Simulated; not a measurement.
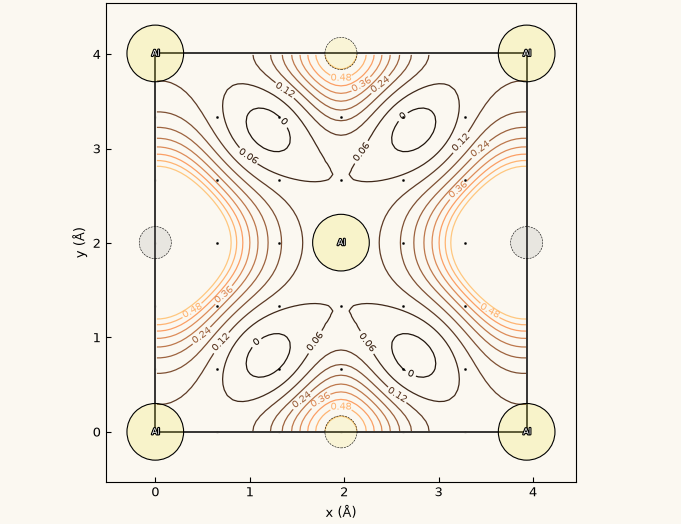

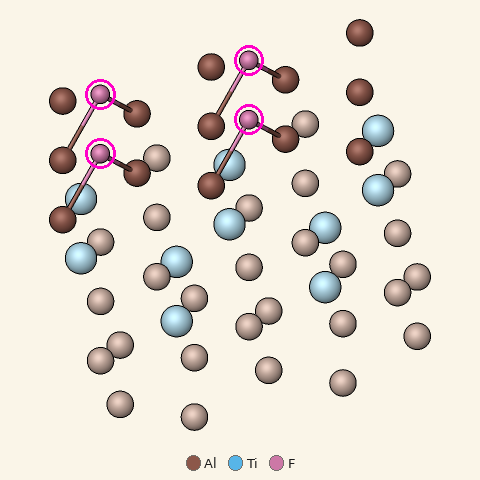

Energy landscape of F on a TiAl₂(010) slab cut from the Cmmm phase (8 atoms of substrate and one adsorbate in a 1 × 1 cell). One F atom a 1 × 1 cell is placed over a mesh of places on the rigid (0 1 0) surface, and only its height is relaxed. Places are given modulo a cell vector. The map is drawn in real space over the plane of the surface. The grid has 6 × 6 points. Energies are in eV, from the lowest grid point. With one adsorbate in each 1 × 1 cell, its nearest image is 3.9 Å away, so neighbouring adsorbates interact. All numbers below come from DFT PBE, scalar-relativistic, plane waves, PAW.

In the figure: contour lines labelled in eV (none above 0.54), dots at the grid points, labelled circles for the atoms of the top layer and small ones for the second layer, the outline of one cell of the plane. Between grid points the surface is interpolated. The second picture is the structure at the lowest point; rings mark the moved atoms.

Where are the wells?

The lowest grid point is at (2/6, 1/6) of the cell vectors [nearest 2 Al at 1.96 Å]; the map holds 4 wells of about this depth. The bottom of the well lies between grid points, at about (0.30, 0.21) of the cell vectors, about 0.027 eV lower on the interpolated surface. No other kind of well shows on this grid. The highest grid point, a fourfold hollow over a second-layer Ti atom, (0/6, 3/6) of the cell vectors, lies 1.28 eV above the lowest. On the interpolated surface the easiest way out of the lowest well to a well of about the same depth near (4/6, 1/6) of the cell vectors [nearest 2 Al at 1.96 Å] passes a barrier of about 0.087 eV, counted from the interpolated bottom of the well. At the lowest point the adsorbate has 2 Al at 1.96 Å as nearest neighbours, at the highest 4 Al at 2.44 Å. Its relaxed height above the top atom is 1.28 Å at the lowest and 1.42 Å at the highest point.

Grid values (eV):

```
place along a₂ ↓, place along a₁ →   0/6   1/6   2/6   3/6   4/6   5/6
                               5/6  0.20  0.08  0.00  0.20  0.00  0.08
                               4/6  0.70  0.33  0.07  0.06  0.07  0.33
                               3/6  1.28  0.71  0.19  0.08  0.19  0.71
                               2/6  0.70  0.33  0.07  0.06  0.07  0.33
                               1/6  0.20  0.08  0.00  0.20  0.00  0.08
                               0/6  0.11  0.09  0.22  0.59  0.22  0.09
```
